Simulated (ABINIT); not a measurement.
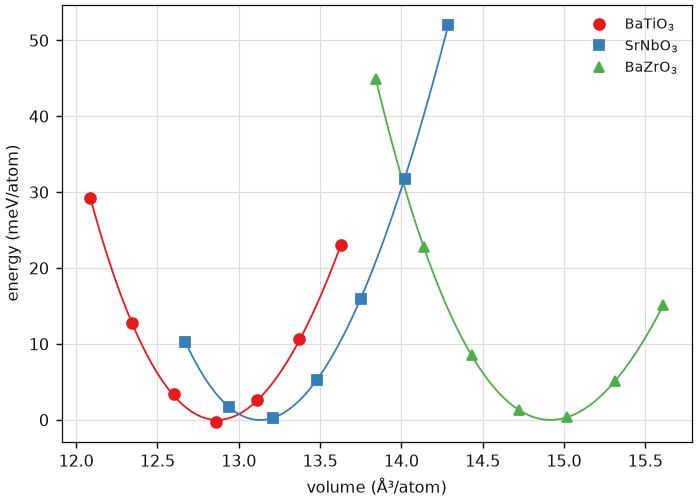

**Figure.** Energy against volume, with one curve for each compound, for BaTiO₃, BaZrO₃ and SrNbO₃ (all in space group Pm-3m (No. 221)).

Settings that differ: BaTiO3: k mesh 7×7×7; SrNbO3: k mesh 7×7×7; BaZrO3: k mesh 6×6×6.

The fitted equilibrium volumes, smallest first, are BaTiO₃ 12.867, SrNbO₃ 13.131, BaZrO₃ 14.917 Å³/atom. The fitted bulk moduli, smallest first, are BaZrO₃ 162.9, BaTiO₃ 179.7, SrNbO₃ 191.7 GPa.

Calculation (ABINIT 10.8.3): plane-wave DFT, no spin polarisation; energies at scaled volumes of the given cell, shape and fractions fixed, counted from the fit's minimum, third-order Birch-Murnaghan fit. Level: r2SCAN.

| setting | value |
| --- | --- |
| occupations | Fermi–Dirac |
| smearing width | 0.05 eV |
| potentials | JTH PAW PBE v2.0 |
| wave cutoff | 761.9 eV |

Note: jth ba apart from other sets (BaTiO3, BaZrO3); pressures at fixed basis lie under the slope of the energies.

Cost: 3 timed runs behind this (r2SCAN equation of state; inputs of 5 atoms) needed 3 to 5.4 min of wall time each, on 4 MPI ranks of AMD EPYC 9R45 (Zen 5) or Arm Neoverse V2. Launch command: `mpirun --bind-to none -np 4 abinit run.abi > log 2>&1`. The hosts were shared, so the times are rough.
